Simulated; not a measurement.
# Geometry relaxation of Al₁₆N₁₅O (charge −1) (part 1 of 2)

- system: Al₁₆N₁₅O (defect cell, 32 atoms in the cell, total charge −1)
- method: DFT PBE, scalar-relativistic, plane waves, PAW, no spin polarisation

The structure derives from a Materials Project entry. It belongs to a series of runs on one base structure; here: O on a N site (c), charge -1, atoms relaxed at the host's cell.

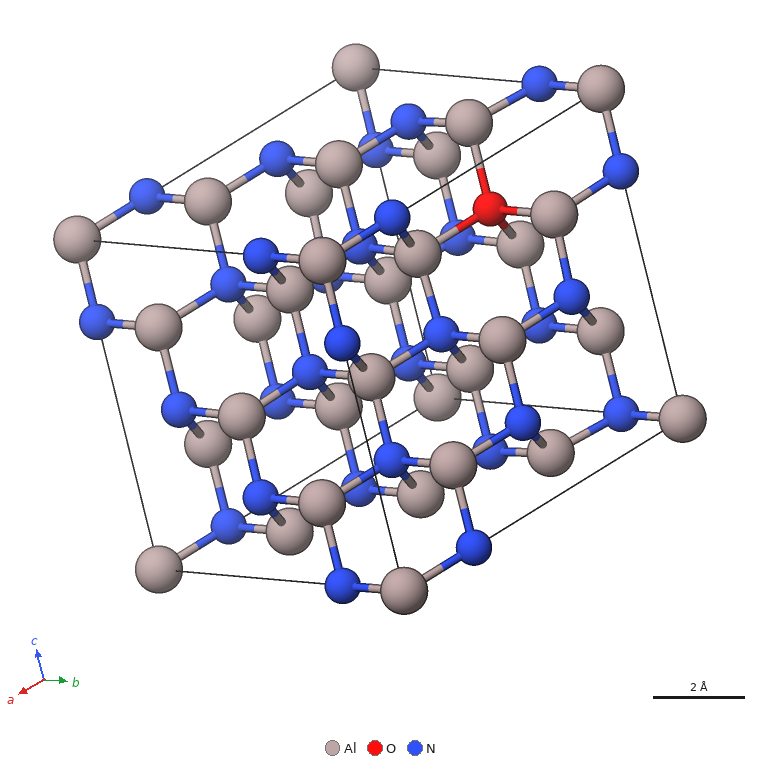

Fig. 1: The structure as given in the input (ball-and-stick view of the cell of the calculation, seen at an oblique angle).

## The input
```yaml
crystal:
  lattice:
    - [-4.4031742015, -4.4031742015, 4.4031742015]
    - [4.4031742015, -4.4031742015, -4.4031742015]
    - [4.4031742015, 4.4031742015, 4.4031742015]
  atoms:
    - { symbol: Al, position: [0.25, 0.0106182102, 0.75] }
    - { symbol: Al, position: [-0.0010631604, -0.0007005706, -0.0007005706] }
    - { symbol: Al, position: [0.5106182102, 0.75, 0.75] }
    - { symbol: Al, position: [0.25, 0.75, 0.0106182102] }
    - { symbol: Al, position: [0.0007005706, 0.75, 0.2496374102] }
    - { symbol: Al, position: [0.7503625898, 0.0010631604, 0.2503625898] }
    - { symbol: Al, position: [0.4992994294, -0.0007005706, 0.4989368396] }
    - { symbol: Al, position: [0.0007005706, 0.2496374102, 0.75] }
    - { symbol: Al, position: [0.7496374102, 0.5007005706, 0.75] }
    - { symbol: Al, position: [0.4992994294, 0.4989368396, -0.0007005706] }
    - { symbol: Al, position: [0.25, 0.5007005706, 0.2496374102] }
    - { symbol: Al, position: [-0.0106182102, 0.4893817898, 0.4893817898] }
    - { symbol: Al, position: [0.7496374102, 0.75, 0.5007005706] }
    - { symbol: Al, position: [0.7503625898, 0.2503625898, 0.0010631604] }
    - { symbol: Al, position: [0.5010631604, 0.2503625898, 0.2503625898] }
    - { symbol: Al, position: [0.25, 0.2496374102, 0.5007005706] }
    - { symbol: O, position: [0.25, 0.75, 0.75] }
    - { symbol: "N", position: [0.0001616832, 0.75, -0.0012112943] }
    - { symbol: "N", position: [0.4987887057, 0.5001616832, 0.75] }
    - { symbol: "N", position: [0.25, 0.5001616832, -0.0012112943] }
    - { symbol: "N", position: [0.0012112943, 0.5012112943, 0.2513729775] }
    - { symbol: "N", position: [0.75, 0.75, 0.25] }
    - { symbol: "N", position: [0.4987887057, 0.75, 0.5001616832] }
    - { symbol: "N", position: [0.0001616832, -0.0012112943, 0.75] }
    - { symbol: "N", position: [0.75, 0.25, 0.75] }
    - { symbol: "N", position: [0.4998383168, 0.2486270225, -0.0001616832] }
    - { symbol: "N", position: [0.25, 0.25, 0.25] }
    - { symbol: "N", position: [0.0012112943, 0.2513729775, 0.5012112943] }
    - { symbol: "N", position: [0.7513729775, 0.5012112943, 0.5012112943] }
    - { symbol: "N", position: [0.7486270225, -0.0001616832, -0.0001616832] }
    - { symbol: "N", position: [0.4998383168, -0.0001616832, 0.2486270225] }
    - { symbol: "N", position: [0.25, -0.0012112943, 0.5001616832] }
  host:
    lattice:
      - [0.0, 2.2015871008, 2.2015871008]
      - [2.2015871008, 0.0, 2.2015871008]
      - [2.2015871008, 2.2015871008, 0.0]
    atoms:
      - { symbol: Al, position: [0.0, 0.0, 0.0] }
      - { symbol: "N", position: [0.75, 0.75, 0.75] }
total_charge: -1
basis:
  ecutwfc: 420
  xc_grid: 2
kpoints:
  mp_grid: { grid: [2, 2, 2], shift: [0.5, 0.5, 0.5] }
hamiltonian:
  xc: pbe
scf:
  occupations: { method: gaussian, width: 0.01 }
output:
  forces: true
  stress: false
  eigenvalues: true
  charged_corrections:
    defect_position: [0.25, 0.75, 0.75]
    epsilon: [[8.6591, 0.0, 0.0], [0.0, 8.6591, 0.0], [0.0, 0.0, 8.6591]]
  write_density: true
  write_potential: true
  elf: true
  volumetric_format: npy
relax:
  adjacent_minimum: "off"
  f_tol: 0.025
  max_steps: 45
```

Machine: 4 threads of an Arm (aarch64) CPU, shared host.

Run as:
```bash
dft run input.yaml --threads 4 --pin off --max-ram 6144MiB --backend cpu --events-out ev --progress --plain --runs-dir out
```

## Output
```
Engine: dft, aarch64-unknown-linux-gnu
Pseudopotentials: kind: paw
Pseudopotential: Al, paw, valence charge 3, recommended cutoff 420 eV (normal), Al.paw
Pseudopotential: O, paw, valence charge 6, recommended cutoff 420 eV (normal), O.paw
Pseudopotential: N, paw, valence charge 5, recommended cutoff 420 eV (normal), N.paw
Functional definition: PBE
  parameter kappa = 0.804
  parameter beta = 0.06672455060314922
  exchange = pbe_x(kappa = kappa, mu = beta*pi^2/3)
  correlation = pbe_c(beta = beta)
Crystal: 32 atoms, lattice volume = 341.474 Å³
Basis set: ecut = 420 eV, 6699 PW (Γ), exchange–correlation on 108×108×108 points (8 copies of the dense FFT grid, shifted against one another)
Bands: 97, of which v1, the nominal top of the filled ones, is band 65 counted from 1 (64 counted from 0)
Symmetry: 24 space group operations
Space group: I-43m (ITA 217), of the structure as read, at distance tolerance 7.0e-5 Å
k-points: 2 of 8 (time reversal used)
Non-local potential: Al, projectors of the file, l = 0: 2, l = 1: 2, l = 2: 1
Non-local potential: O, projectors of the file, l = 0: 2, l = 1: 2, l = 2: 1
Non-local potential: N, projectors of the file, l = 0: 2, l = 1: 2, l = 2: 1
PAW form: soft (Blöchl's): semilocal exchange-correlation on the pseudo side does not see the compensation charge
PAW one-centre angular grid: Al, 110 points (default); XC on 64 Gauss nodes
PAW one-centre angular grid: O, 110 points (default); XC on 64 Gauss nodes
PAW one-centre angular grid: N, 110 points (default); XC on 64 Gauss nodes
Initial density: superposition of atomic densities (neutral atoms scaled as one to the charged cell's electrons: chi_scale 0, normalization atom), corrected by the library's trained network
Initial wavefunctions: pseudopotential atomic-orbital guess
Functional: x = pbe(κ = 0.804, μ = 0.2195149727645171), c = pbe(β = 0.06672455060314922)
SCF iter   1: F=—  HF=-14958.268793 eV  |F-HF|=—  |Δ(HF+E_count)|=         —  Δρ=1.77e-2  dr2=1.33e0  ethr=1.77e-3  ⟨swp⟩=6.5  Hψ=879  notcnv=0  defer=14
preconditioner: auto → Resta (q_TF=auto, 2.323 Å⁻¹)  ε∞=4.1  [insulator: Δε(μ)=0.397 eV  Ē_g=13.026 eV  σ=0.010 eV  W_gap=0.67  n_scr=78 (ndim 8)  ℏωp=22.9 eV  f_vac=0.000  D(μ)=77.13/eV (n_scr^D=1504)  ε∞_Penn≈4.1]
SCF iter   2: F=—  HF=-14957.933211 eV  |F-HF|=—  |Δ(HF+E_count)|=   3.36e-1  Δρ=4.87e-3  dr2=9.84e-2  ethr=1.03e-3  ⟨swp⟩=2.5  Hψ=342  notcnv=0  defer=55
SCF iter   3: F=—  HF=-14957.928673 eV  |F-HF|=—  |Δ(HF+E_count)|=   4.54e-3  Δρ=2.59e-3  dr2=2.80e-2  ethr=7.57e-5  ⟨swp⟩=2.5  Hψ=148  notcnv=0  defer=55
SCF iter   4: F=—  HF=-14957.929669 eV  |F-HF|=—  |Δ(HF+E_count)|=   9.96e-4  Δρ=1.11e-3  dr2=3.79e-3  ethr=2.15e-5  ⟨swp⟩=3.5  Hψ=286  notcnv=0  defer=55
SCF iter   5: F=—  HF=-14957.928974 eV  |F-HF|=—  |Δ(HF+E_count)|=   6.95e-4  Δρ=3.15e-4  dr2=3.61e-4  ethr=2.91e-6  ⟨swp⟩=2.0  Hψ=333  notcnv=0  defer=55
SCF iter   6: F=-14957.928994 eV  HF=-14957.928992 eV  |F-HF|=1.36e-6  |Δ(HF+E_count)|=   1.83e-5  Δρ=4.89e-5  dr2=7.84e-6  ethr=1.20e-8  ⟨swp⟩=20.5  Hψ=1731  notcnv=0
SCF 1 converged in 6 iterations: F = -14957.928994 eV  dr2 = 7.84e-6
  greatest PAW one-centre occupation: 0.863 electrons in one spin orbital (limit 2), on the O atom at site 16 (counted from 0), in its partial waves of l = 0
relax step   1: F+E_penalty+E_count = -14957.92899361 eV  Δ(F+E_penalty+E_count) = +0.000e0 eV  max|allowed force component| = 3.186e-2 eV/Å  Δτ_max = 0.0000 Å  (6 SCF iters, dr2 threshold 1.56e-5 eV, accepted)
Initial density: handed on by an earlier stage of this run
Initial wavefunctions: those handed on with the density
iter 1 solved again at ethr=5.47e-8 eV; its pass at ethr=3.10e-3 eV (dr2=7.12e-5 eV) is discarded
SCF iter   1: F=—  HF=-14957.929463 eV  |F-HF|=—  |Δ(HF+E_count)|=         —  Δρ=1.30e-4  dr2=7.40e-5  ethr=5.47e-8  ⟨swp⟩=1.5  Hψ=465  notcnv=0  defer=52
preconditioner: auto → Resta (q_TF=auto, 2.323 Å⁻¹)  ε∞=4.0  [insulator: Δε(μ)=0.317 eV  Ē_g=13.140 eV  σ=0.010 eV  W_gap=0.67  n_scr=78 (ndim 8)  ℏωp=22.9 eV  f_vac=0.000  D(μ)=77.13/eV (n_scr^D=1504)  ε∞_Penn≈4.0]
SCF iter   2: F=—  HF=-14957.929450 eV  |F-HF|=—  |Δ(HF+E_count)|=   1.32e-5  Δρ=6.67e-5  dr2=1.61e-5  ethr=5.47e-8  ⟨swp⟩=3.0  Hψ=235  notcnv=0  defer=52
SCF iter   3: F=—  HF=-14957.929448 eV  |F-HF|=—  |Δ(HF+E_count)|=   1.25e-6  Δρ=2.54e-5  dr2=2.18e-6  ethr=1.24e-8  ⟨swp⟩=2.0  Hψ=240  notcnv=0  defer=52
SCF iter   4: F=—  HF=-14957.929448 eV  |F-HF|=—  |Δ(HF+E_count)|=   1.45e-7  Δρ=8.91e-6  dr2=3.17e-7  ethr=1.68e-9  ⟨swp⟩=2.0  Hψ=272  notcnv=0  defer=52
SCF iter   5: F=-14957.929448 eV  HF=-14957.929448 eV  |F-HF|=2.67e-10  |Δ(HF+E_count)|=   2.07e-8  Δρ=1.98e-6  dr2=1.48e-8  ethr=7.69e-11  ⟨swp⟩=14.5  Hψ=1243  notcnv=0
SCF 2 converged in 5 iterations: F = -14957.929448 eV  dr2 = 1.48e-8
relax step   2: F+E_penalty+E_count = -14957.92944820 eV  Δ(F+E_penalty+E_count) = -4.546e-4 eV  max|allowed force component| = 1.677e-2 eV/Å  Δτ_max = 0.0012 Å  (5 SCF iters, accepted)
```

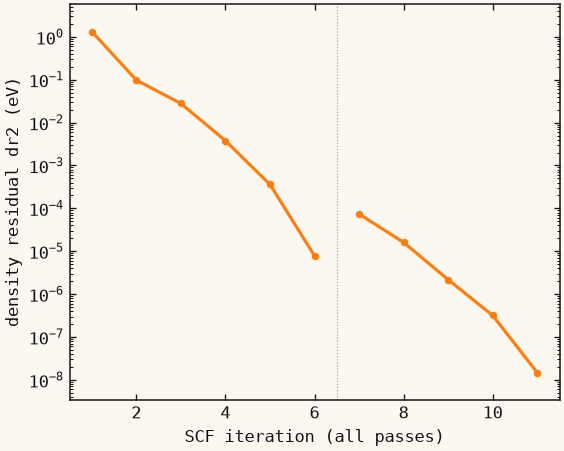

Fig. 2: Convergence of the self-consistent field: density residual dr2 against the SCF iteration. The dotted lines part the SCF passes of the relaxation: geometry steps, rejected trials and re-solves on a re-selected basis. The passes take 6 and 5 iterations.

```
SCF converged after 5 iterations
Free energy (F): -14957.929448 eV
Harris-Foulkes:  -14957.929448 eV  (|F-HF|=2.67e-10)
Internal energy: -14957.925592 eV  (E = F + TS)
E sigma→0 (E₀):  -14957.927520 eV
Entropy (-TS):   -0.003857 eV (-0.121 meV/atom)
Fermi energy:    11.003805 eV
--- Per-component energies (eV) ---
  E_band       = 208.439581
  E_kinetic    = 2595.217389
  E_local      = -3757.323007  (includes V_loc(G=0)·N_el)
  E_nonlocal   = 888.841262
  E_hartree    = 1309.845281
  E_xc         = -1647.185978
  E_vxc        = -1750.787696  (∫ρ·V_xc dr)
  E_paw        = -9551.831434  (= ΣΔE_a)
  E_vpaw       = -387.202914  (= ΣTr[D̂ρ^β])
  E_aug_tail   = 0.003869  (compensation charges beyond the density's cutoff)
  E_ewald      = -4795.492973
  E_smearing   = -0.003857  (= −TS)
  E_closure    = -0.000000  (closes the sum)
  E_deformation_potential = -16.778690  (in the stress; not in F)
  Σ components = -14957.929448   (vs F -14957.929448, Δ=0.00e0)
--- Forces (eV/Å), atoms counted from 1 ---
  atom   1  Al    -0.00997783     0.00997783     0.00997783
  atom   2  Al    -0.00061077     0.00460819    -0.00460819
  atom   3  Al     0.00997783     0.00997783    -0.00997783
  atom   4  Al    -0.00997783    -0.00997783    -0.00997783
  atom   5  Al    -0.00460819    -0.00460819     0.00061077
  atom   6  Al     0.00460819    -0.00460819    -0.00061077
  atom   7  Al    -0.00460819     0.00061077    -0.00460819
  atom   8  Al    -0.00460819    -0.00061077     0.00460819
  atom   9  Al     0.00460819    -0.00061077    -0.00460819
  atom  10  Al    -0.00460819     0.00460819    -0.00061077
  atom  11  Al     0.00061077    -0.00460819    -0.00460819
  atom  12  Al     0.00997783    -0.00997783     0.00997783
  atom  13  Al     0.00460819     0.00460819     0.00061077
  atom  14  Al     0.00460819     0.00061077     0.00460819
  atom  15  Al    -0.00061077    -0.00460819     0.00460819
  atom  16  Al     0.00061077     0.00460819     0.00460819
  atom  17  O      0.00000000    -0.00000000     0.00000000
  atom  18  N      0.01676902     0.01676902    -0.00572551
  atom  19  N     -0.01676902     0.00572551     0.01676902
  atom  20  N     -0.00572551     0.01676902     0.01676902
  atom  21  N     -0.01676902    -0.00572551    -0.01676902
  atom  22  N      0.00000000     0.00000000     0.00000000
  atom  23  N     -0.01676902    -0.01676902    -0.00572551
  atom  24  N      0.01676902     0.00572551    -0.01676902
  atom  25  N     -0.00000000    -0.00000000     0.00000000
  atom  26  N      0.01676902    -0.01676902     0.00572551
  atom  27  N      0.00000000    -0.00000000    -0.00000000
  atom  28  N     -0.01676902     0.01676902     0.00572551
  atom  29  N      0.00572551     0.01676902    -0.01676902
  atom  30  N      0.00572551    -0.01676902     0.01676902
  atom  31  N      0.01676902    -0.00572551     0.01676902
  atom  32  N     -0.00572551    -0.01676902    -0.01676902
  max |Σ_I F_I| component: 1.39e-17 eV/Å
--- Charged-cell corrections in eV (Makov–Payne, q = -1.000 e, ε = 8.659) ---
  F (periodic)     = -14957.929448  (uncorrected; the corrections below are reported, never added to it)
  E_corr1          = +0.343608  (monopole, q²α_M/2εL)
  F Makov-Payne    = -14957.585840  (F + E_corr1; no measured alignment; for a localised charge, not one spread in a band: unchecked)
  no potential alignment in this run, which stands beside a crystal: run the host's input off dft write-host-input, and read the two finished runs by dft place-levels (neither reads a slab, a wire or a sheet, whose cell leaves a vacuum)
--- Band table (eV) ---
```

The PBE relaxation behind this (32 atoms in its input) took 7.5 s of wall time on 4 threads (processor not recorded). The program was a development build.
